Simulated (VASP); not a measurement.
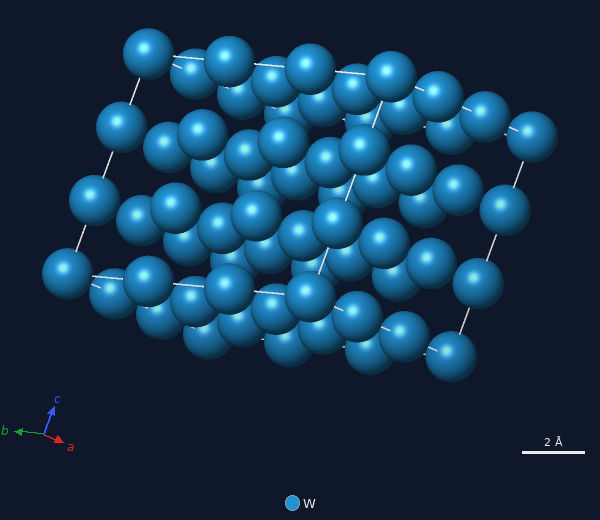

Fig. 1: The input geometry (spheres-only view of the cell of the calculation, seen at an oblique angle).

# Molecular dynamics of W (part 1 of 5)

System: W (27 atoms in the cell).
Method: Kohn-Sham DFT of a periodic cell, PBEsol with D4, VASP PAW PBE potentials, materialsproject (VASP 6.6.1).

The structure derives from an entry of the Crystallography Open Database. The run did not end well.

## INCAR
```
PREC = Normal
ENCUT = 420
EDIFF = 1E-5
ISMEAR = 1
SIGMA = 0.1
LREAL = Auto
LASPH = True
NELM = 80
ALGO = Fast
ISIF = 2
LWAVE = False
LCHARG = False
GGA = PS
IVDW = 13
IBRION = 0
NSW = 50
POTIM = 1
TEBEG = 300
TEEND = 300
ISYM = 0
NELMIN = 4
RANDOM_SEED = 453315 0 0
MDALGO = 1
ANDERSEN_PROB = 0.1
ADDGRID = True
```

## KPOINTS
```
Automatic mesh
0
Gamma
  1 1 1
```

## POSCAR
```
W
1.0
   -4.7470350000      4.7470350000      4.7470350000
    4.7470350000     -4.7470350000      4.7470350000
    4.7470350000      4.7470350000     -4.7470350000
W
27
Cartesian
    0.0000000000      0.0000000000      0.0000000000
    1.5823449998      1.5823449998     -1.5823449998
    3.1646900002      3.1646900002     -3.1646900002
    1.5823449998     -1.5823449998      1.5823449998
    3.1646899997      0.0000000000      0.0000000000
    4.7470350000      1.5823450003     -1.5823450003
    3.1646900002     -3.1646900002      3.1646900002
    4.7470350000     -1.5823450003      1.5823450003
    6.3293800003      0.0000000000      0.0000000000
   -1.5823449998      1.5823449998      1.5823449998
    0.0000000000      3.1646899997      0.0000000000
    1.5823450003      4.7470350000     -1.5823450003
    0.0000000000      0.0000000000      3.1646899997
    1.5823449998      1.5823449998      1.5823449998
    3.1646900002      3.1646900002     -0.0000000005
    1.5823450003     -1.5823450003      4.7470350000
    3.1646900002     -0.0000000005      3.1646900002
    4.7470350005      1.5823449998      1.5823449998
   -3.1646900002      3.1646900002      3.1646900002
   -1.5823450003      4.7470350000      1.5823450003
    0.0000000000      6.3293800003      0.0000000000
   -1.5823450003      1.5823450003      4.7470350000
   -0.0000000005      3.1646900002      3.1646900002
    1.5823449998      4.7470350005      1.5823449998
    0.0000000000      0.0000000000      6.3293800003
    1.5823449998      1.5823449998      4.7470350005
    3.1646900002      3.1646900002      3.1646900002
```

Launch command:
```bash
cat potpaw_PBE.64/W_sv/POTCAR > POTCAR
mpirun -np 1 vasp_std > vasp.out
```

## OSZICAR
```
N       E                     dE             d eps       ncg     rms          rms(c)
DAV:   1     0.541898550245E+04    0.54190E+04   -0.18565E+05   452   0.174E+03
DAV:   2     0.705878316900E+02   -0.53484E+04   -0.52152E+04   452   0.618E+02
DAV:   3    -0.357295661994E+03   -0.42788E+03   -0.39957E+03   502   0.160E+02
DAV:   4    -0.380233837653E+03   -0.22938E+02   -0.22324E+02   558   0.302E+01
DAV:   5    -0.380983886002E+03   -0.75005E+00   -0.72514E+00   552   0.505E+00    0.113E+02
RMM:   6    -0.365489554931E+03    0.15494E+02   -0.19794E+01   454   0.115E+01    0.467E+01
RMM:   7    -0.361167843267E+03    0.43217E+01   -0.17857E+01   464   0.979E+00    0.387E+00
RMM:   8    -0.361147928136E+03    0.19915E-01   -0.10465E+00   515   0.218E+00    0.202E+00
RMM:   9    -0.361098061996E+03    0.49866E-01   -0.26198E-01   499   0.105E+00    0.609E-01
RMM:  10    -0.361101794108E+03   -0.37321E-02   -0.94402E-02   563   0.500E-01    0.205E-01
RMM:  11    -0.361104034490E+03   -0.22404E-02   -0.28221E-02   591   0.248E-01    0.118E-01
RMM:  12    -0.361104680089E+03   -0.64560E-03   -0.83270E-03   629   0.116E-01    0.986E-02
RMM:  13    -0.361104857121E+03   -0.17703E-03   -0.32224E-03   540   0.567E-02    0.496E-02
RMM:  14    -0.361104912808E+03   -0.55686E-04   -0.13799E-03   493   0.391E-02    0.355E-02
RMM:  15    -0.361104966892E+03   -0.54084E-04   -0.57271E-04   447   0.193E-02    0.225E-02
RMM:  16    -0.361104993445E+03   -0.26553E-04   -0.29369E-04   304   0.970E-03    0.796E-03
RMM:  17    -0.361105004776E+03   -0.11331E-04   -0.11049E-04   292   0.567E-03    0.483E-03
RMM:  18    -0.361105009721E+03   -0.49450E-05   -0.46599E-05   286   0.359E-03
      1 T=   300. E= -.37145791E+03 F= -.37246615E+03 E0= -.37235660E+03  EK= 0.10082E+01 SP= 0.00E+00 SK= 0.00E+00
       N       E                     dE             d eps       ncg     rms          rms(c)
DAV:   1    -0.361098985010E+03    0.60198E-02   -0.32557E-01   536   0.332E+00    0.190E-01
RMM:   2    -0.361104177004E+03   -0.51920E-02   -0.54203E-02   536   0.666E-01    0.190E-01
RMM:   3    -0.361104476039E+03   -0.29904E-03   -0.78281E-03   527   0.214E-01    0.855E-02
RMM:   4    -0.361104507582E+03   -0.31543E-04   -0.17114E-03   583   0.804E-02    0.440E-02
RMM:   5    -0.361104513816E+03   -0.62341E-05   -0.47381E-04   507   0.407E-02    0.205E-02
RMM:   6    -0.361104524172E+03   -0.10356E-04   -0.15188E-04   495   0.200E-02    0.139E-02
RMM:   7    -0.361104526231E+03   -0.20588E-05   -0.47152E-05   284   0.925E-03
      2 T=   284. E= -.37151147E+03 F= -.37246564E+03 E0= -.37235621E+03  EK= 0.95417E+00 SP= 0.00E+00 SK= 0.00E+00
       N       E                     dE             d eps       ncg     rms          rms(c)
DAV:   1    -0.361101578989E+03    0.29452E-02   -0.51305E-02   556   0.196E+00    0.940E-02
RMM:   2    -0.361103088869E+03   -0.15099E-02   -0.16754E-02   523   0.361E-01    0.778E-02
RMM:   3    -0.361103262854E+03   -0.17398E-03   -0.21091E-03   528   0.112E-01    0.483E-02
RMM:   4    -0.361103272770E+03   -0.99153E-05   -0.58018E-04   561   0.422E-02    0.290E-02
RMM:   5    -0.361103262818E+03    0.99514E-05   -0.16847E-04   481   0.245E-02    0.131E-02
RMM:   6    -0.361103266253E+03   -0.34351E-05   -0.55796E-05   376   0.128E-02
      3 T=   274. E= -.37154457E+03 F= -.37246425E+03 E0= -.37235513E+03  EK= 0.91967E+00 SP= 0.00E+00 SK= 0.00E+00
       N       E                     dE             d eps       ncg     rms          rms(c)
DAV:   1    -0.361099734239E+03    0.35286E-02   -0.38683E-02   584   0.189E+00    0.878E-02
RMM:   2    -0.361101080834E+03   -0.13466E-02   -0.15272E-02   523   0.340E-01    0.674E-02
RMM:   3    -0.361101251106E+03   -0.17027E-03   -0.18840E-03   529   0.105E-01    0.482E-02
RMM:   4    -0.361101252196E+03   -0.10902E-05   -0.49210E-04   562   0.395E-02    0.288E-02
RMM:   5    -0.361101236556E+03    0.15640E-04   -0.15657E-04   470   0.247E-02    0.124E-02
RMM:   6    -0.361101239768E+03   -0.32119E-05   -0.52541E-05   389   0.131E-02
      4 T=   262. E= -.37158220E+03 F= -.37246214E+03 E0= -.37235348E+03  EK= 0.87994E+00 SP= 0.00E+00 SK= 0.00E+00
       N       E                     dE             d eps       ncg     rms          rms(c)
DAV:   1    -0.361096913249E+03    0.43233E-02   -0.75710E-02   574   0.219E+00    0.120E-01
RMM:   2    -0.361099098039E+03   -0.21848E-02   -0.24110E-02   525   0.433E-01    0.108E-01
RMM:   3    -0.361099286724E+03   -0.18868E-03   -0.29327E-03   522   0.134E-01    0.589E-02
RMM:   4    -0.361099286769E+03   -0.44623E-07   -0.72879E-04   563   0.509E-02    0.353E-02
RMM:   5    -0.361099271080E+03    0.15688E-04   -0.22852E-04   488   0.297E-02    0.151E-02
RMM:   6    -0.361099275688E+03   -0.46081E-05   -0.73233E-05   414   0.150E-02
      5 T=   292. E= -.37147758E+03 F= -.37246011E+03 E0= -.37235211E+03  EK= 0.98253E+00 SP= 0.00E+00 SK= 0.00E+00
       N       E                     dE             d eps       ncg     rms          rms(c)
DAV:   1    -0.361095880048E+03    0.33910E-02   -0.98609E-03   616   0.177E+00    0.600E-02
RMM:   2    -0.361096586320E+03   -0.70627E-03   -0.81698E-03   509   0.232E-01    0.426E-02
RMM:   3    -0.361096681227E+03   -0.94906E-04   -0.97023E-04   521   0.731E-02    0.338E-02
RMM:   4    -0.361096682351E+03   -0.11247E-05   -0.25956E-04   535   0.267E-02    0.217E-02
RMM:   5    -0.361096673317E+03    0.90344E-05   -0.80248E-05   403   0.161E-02
      6 T=   281. E= -.37151272E+03 F= -.37245746E+03 E0= -.37235037E+03  EK= 0.94474E+00 SP= 0.00E+00 SK= 0.00E+00
       N       E                     dE             d eps       ncg     rms          rms(c)
DAV:   1    -0.361091612820E+03    0.50695E-02   -0.68312E-02   590   0.221E+00    0.115E-01
RMM:   2    -0.361093800664E+03   -0.21878E-02   -0.24385E-02   524   0.436E-01    0.977E-02
RMM:   3    -0.361094016252E+03   -0.21559E-03   -0.28636E-03   524   0.134E-01    0.594E-02
RMM:   4    -0.361094015908E+03    0.34430E-06   -0.72079E-04   570   0.511E-02    0.372E-02
RMM:   5    -0.361093995094E+03    0.20814E-04   -0.23051E-04   478   0.309E-02    0.167E-02
RMM:   6    -0.361093998464E+03   -0.33695E-05   -0.71842E-05   423   0.158E-02
      7 T=   262. E= -.37157381E+03 F= -.37245476E+03 E0= -.37234874E+03  EK= 0.88095E+00 SP= 0.00E+00 SK= 0.00E+00
       N       E                     dE             d eps       ncg     rms          rms(c)
DAV:   1    -0.361087995828E+03    0.59993E-02   -0.14017E-01   528   0.249E+00    0.144E-01
RMM:   2    -0.361091014770E+03   -0.30189E-02   -0.32971E-02   528   0.521E-01    0.127E-01
RMM:   3    -0.361091288191E+03   -0.27342E-03   -0.43875E-03   531   0.160E-01    0.703E-02
RMM:   4    -0.361091298369E+03   -0.10178E-04   -0.10492E-03   572   0.613E-02    0.415E-02
RMM:   5    -0.361091288987E+03    0.93818E-05   -0.28781E-04   505   0.331E-02    0.289E-02
RMM:   6    -0.361091285464E+03    0.35233E-05   -0.11146E-04   461   0.197E-02    0.114E-02
RMM:   7    -0.361091286979E+03   -0.15154E-05   -0.34977E-05   304   0.880E-03
      8 T=   302. E= -.37143606E+03 F= -.37245202E+03 E0= -.37234705E+03  EK= 0.10160E+01 SP= 0.00E+00 SK= 0.00E+00
       N       E                     dE             d eps       ncg     rms          rms(c)
DAV:   1    -0.361087076437E+03    0.42090E-02   -0.11182E-02   608   0.181E+00    0.607E-02
RMM:   2    -0.361087784882E+03   -0.70845E-03   -0.82644E-03   513   0.236E-01    0.419E-02
RMM:   3    -0.361087881116E+03   -0.96234E-04   -0.96360E-04   516   0.739E-02    0.348E-02
RMM:   4    -0.361087878624E+03    0.24920E-05   -0.23589E-04   526   0.269E-02    0.218E-02
RMM:   5    -0.361087867180E+03    0.11444E-04   -0.80019E-05   411   0.171E-02    0.105E-02
RMM:   6    -0.361087867578E+03   -0.39832E-06   -0.29195E-05   321   0.976E-03
      9 T=   301. E= -.37143831E+03 F= -.37244857E+03 E0= -.37234485E+03  EK= 0.10103E+01 SP= 0.00E+00 SK= 0.00E+00
       N       E                     dE             d eps       ncg     rms          rms(c)
DAV:   1    -0.361082841867E+03    0.50253E-02   -0.27209E-02   600   0.190E+00    0.733E-02
RMM:   2    -0.361083855714E+03   -0.10138E-02   -0.11513E-02   514   0.285E-01    0.579E-02
RMM:   3    -0.361083974292E+03   -0.11858E-03   -0.13414E-03   511   0.886E-02    0.403E-02
RMM:   4    -0.361083974298E+03   -0.64174E-08   -0.34101E-04   549   0.332E-02    0.255E-02
RMM:   5    -0.361083965001E+03    0.92972E-05   -0.10501E-04   429   0.193E-02    0.149E-02
RMM:   6    -0.361083964588E+03    0.41360E-06   -0.41889E-05   360   0.113E-02
     10 T=   293. E= -.37145841E+03 F= -.37244465E+03 E0= -.37234234E+03  EK= 0.98624E+00 SP= 0.00E+00 SK= 0.00E+00
       N       E                     dE             d eps       ncg     rms          rms(c)
DAV:   1    -0.361078599633E+03    0.53654E-02   -0.14668E-02   608   0.180E+00    0.649E-02
RMM:   2    -0.361079396599E+03   -0.79697E-03   -0.94149E-03   511   0.254E-01    0.399E-02
RMM:   3    -0.361079501672E+03   -0.10507E-03   -0.10400E-03   513   0.792E-02    0.351E-02
RMM:   4    -0.361079502917E+03   -0.12449E-05   -0.27589E-04   544   0.294E-02    0.221E-02
RMM:   5    -0.361079491359E+03    0.11558E-04   -0.74735E-05   403   0.169E-02    0.121E-02
RMM:   6    -0.361079490671E+03    0.68828E-06   -0.42229E-05   360   0.115E-02
     11 T=   281. E= -.37149574E+03 F= -.37244017E+03 E0= -.37233924E+03  EK= 0.94443E+00 SP= 0.00E+00 SK= 0.00E+00
       N       E                     dE             d eps       ncg     rms          rms(c)
DAV:   1    -0.361071859652E+03    0.76317E-02   -0.87505E-02   552   0.229E+00    0.123E-01
RMM:   2    -0.361074223057E+03   -0.23634E-02   -0.26030E-02   526   0.457E-01    0.104E-01
RMM:   3    -0.361074443674E+03   -0.22062E-03   -0.31147E-03   519   0.140E-01    0.606E-02
RMM:   4    -0.361074454896E+03   -0.11222E-04   -0.83537E-04   576   0.535E-02    0.372E-02
RMM:   5    -0.361074448594E+03    0.63021E-05   -0.22121E-04   517   0.273E-02    0.284E-02
RMM:   6    -0.361074439800E+03    0.87942E-05   -0.91807E-05   443   0.188E-02
     12 T=   320. E= -.37136072E+03 F= -.37243511E+03 E0= -.37233569E+03  EK= 0.10744E+01 SP= 0.00E+00 SK= 0.00E+00
       N       E                     dE             d eps       ncg     rms          rms(c)
DAV:   1    -0.361068741852E+03    0.57067E-02   -0.13360E-03   720   0.170E+00    0.295E-02
RMM:   2    -0.361068894105E+03   -0.15225E-03   -0.19062E-03   481   0.105E-01    0.165E-02
RMM:   3    -0.361068915785E+03   -0.21680E-04   -0.24568E-04   520   0.344E-02    0.155E-02
RMM:   4    -0.361068919058E+03   -0.32727E-05   -0.70525E-05   360   0.122E-02
     13 T=   300. E= -.37142054E+03 F= -.37242959E+03 E0= -.37233199E+03  EK= 0.10091E+01 SP= 0.00E+00 SK= 0.00E+00
       N       E                     dE             d eps       ncg     rms          rms(c)
DAV:   1    -0.361061749337E+03    0.71664E-02   -0.27785E-02   582   0.193E+00    0.878E-02
RMM:   2    -0.361063140906E+03   -0.13916E-02   -0.16138E-02   523   0.351E-01    0.610E-02
RMM:   3    -0.361063309441E+03   -0.16853E-03   -0.17366E-03   523   0.106E-01    0.472E-02
RMM:   4    -0.361063308868E+03    0.57276E-06   -0.44213E-04   562   0.398E-02    0.306E-02
RMM:   5    -0.361063293186E+03    0.15681E-04   -0.11275E-04   450   0.211E-02    0.190E-02
RMM:   6    -0.361063289309E+03    0.38774E-05   -0.63162E-05   401   0.155E-02
     14 T=   295. E= -.37143399E+03 F= -.37242395E+03 E0= -.37232848E+03  EK= 0.98996E+00 SP= 0.00E+00 SK= 0.00E+00
       N       E                     dE             d eps       ncg     rms          rms(c)
DAV:   1    -0.361055955656E+03    0.73375E-02   -0.33203E-02   584   0.196E+00    0.812E-02
RMM:   2    -0.361057140272E+03   -0.11846E-02   -0.13593E-02   519   0.309E-01    0.627E-02
RMM:   3    -0.361057281916E+03   -0.14164E-03   -0.16212E-03   520   0.958E-02    0.446E-02
RMM:   4    -0.361057282713E+03   -0.79699E-06   -0.41152E-04   554   0.363E-02    0.271E-02
RMM:   5    -0.361057274399E+03    0.83139E-05   -0.11046E-04   440   0.193E-02    0.193E-02
RMM:   6    -0.361057270854E+03    0.35453E-05   -0.54929E-05   398   0.134E-02
     15 T=   244. E= -.37159636E+03 F= -.37241793E+03 E0= -.37232471E+03  EK= 0.82157E+00 SP= 0.00E+00 SK= 0.00E+00
       N       E                     dE             d eps       ncg     rms          rms(c)
DAV:   1    -0.361051644627E+03    0.56298E-02   -0.10721E-01   568   0.230E+00    0.130E-01
RMM:   2    -0.361054189023E+03   -0.25444E-02   -0.28365E-02   528   0.484E-01    0.976E-02
RMM:   3    -0.361054480131E+03   -0.29111E-03   -0.35034E-03   522   0.148E-01    0.656E-02
RMM:   4    -0.361054486933E+03   -0.68024E-05   -0.85808E-04   575   0.563E-02    0.396E-02
RMM:   5    -0.361054481194E+03    0.57391E-05   -0.20347E-04   533   0.272E-02    0.310E-02
RMM:   6    -0.361054469136E+03    0.12058E-04   -0.12644E-04   466   0.232E-02    0.104E-02
RMM:   7    -0.361054470336E+03   -0.11998E-05   -0.28783E-05   299   0.972E-03
     16 T=   241. E= -.37160364E+03 F= -.37241513E+03 E0= -.37232340E+03  EK= 0.81149E+00 SP= 0.00E+00 SK= 0.00E+00
       N       E                     dE             d eps       ncg     rms          rms(c)
DAV:   1    -0.361050938820E+03    0.35303E-02   -0.13857E-02   600   0.169E+00    0.645E-02
RMM:   2    -0.361051718433E+03   -0.77961E-03   -0.91875E-03   505   0.248E-01    0.479E-02
RMM:   3    -0.361051809629E+03   -0.91196E-04   -0.10271E-03   508   0.772E-02    0.374E-02
RMM:   4    -0.361051800668E+03    0.89606E-05   -0.22317E-04   543   0.283E-02    0.226E-02
RMM:   5    -0.361051788294E+03    0.12374E-04   -0.77517E-05   410   0.175E-02    0.125E-02
RMM:   6    -0.361051787087E+03    0.12069E-05   -0.33101E-05   346   0.112E-02
     17 T=   236. E= -.37161941E+03 F= -.37241244E+03 E0= -.37232235E+03  EK= 0.79303E+00 SP= 0.00E+00 SK= 0.00E+00
       N       E                     dE             d eps       ncg     rms          rms(c)
DAV:   1    -0.361047455281E+03    0.43330E-02   -0.34252E-02   584   0.183E+00    0.877E-02
RMM:   2    -0.361048764731E+03   -0.13094E-02   -0.14931E-02   525   0.341E-01    0.609E-02
RMM:   3    -0.361048926942E+03   -0.16221E-03   -0.16783E-03   525   0.104E-01    0.444E-02
RMM:   4    -0.361048925243E+03    0.16985E-05   -0.40377E-04   558   0.390E-02    0.277E-02
RMM:   5    -0.361048910885E+03    0.14358E-04   -0.12140E-04   461   0.228E-02    0.143E-02
RMM:   6    -0.361048911364E+03   -0.47872E-06   -0.42947E-05   367   0.125E-02
     18 T=   224. E= -.37165825E+03 F= -.37240956E+03 E0= -.37232109E+03  EK= 0.75131E+00 SP= 0.00E+00 SK= 0.00E+00
       N       E                     dE             d eps       ncg     rms          rms(c)
DAV:   1    -0.361045514745E+03    0.33961E-02   -0.71341E-02   568   0.206E+00    0.109E-01
RMM:   2    -0.361047478388E+03   -0.19636E-02   -0.22157E-02   526   0.423E-01    0.821E-02
RMM:   3    -0.361047707455E+03   -0.22907E-03   -0.25673E-03   518   0.129E-01    0.570E-02
RMM:   4    -0.361047713320E+03   -0.58653E-05   -0.66180E-04   566   0.496E-02    0.352E-02
RMM:   5    -0.361047701781E+03    0.11539E-04   -0.16313E-04   497   0.255E-02    0.244E-02
RMM:   6    -0.361047698537E+03    0.32441E-05   -0.88082E-05   433   0.187E-02
     19 T=   221. E= -.37166430E+03 F= -.37240835E+03 E0= -.37232172E+03  EK= 0.74405E+00 SP= 0.00E+00 SK= 0.00E+00
       N       E                     dE             d eps       ncg     rms          rms(c)
DAV:   1    -0.361042438226E+03    0.52636E-02   -0.10456E-01   560   0.228E+00    0.125E-01
  20 F= -.37240309E+03 E0= -.37231756E+03  d E =-.256585E+00
```

## Parts of OUTCAR
```
PREC = Normal
   ENCUT = 420
   EDIFF = 1E-5
   ISMEAR = 1
   LREAL = Auto
   LASPH = True
   NELM = 80
   ISIF = 2
   GGA = PS
   IVDW = 13
   IBRION = 0
   NSW = 50
   POTIM = 1
   TEBEG = 300
   ISYM = 0
   NELMIN = 4
```

Time and hardware: the PBEsol+D4 dynamics run behind this (27 atoms in its input) was stopped at its time limit after 26 min of wall time on one MPI rank of Intel Xeon Platinum 8559C (Emerald Rapids). The host was shared with other jobs, which can slow a run.
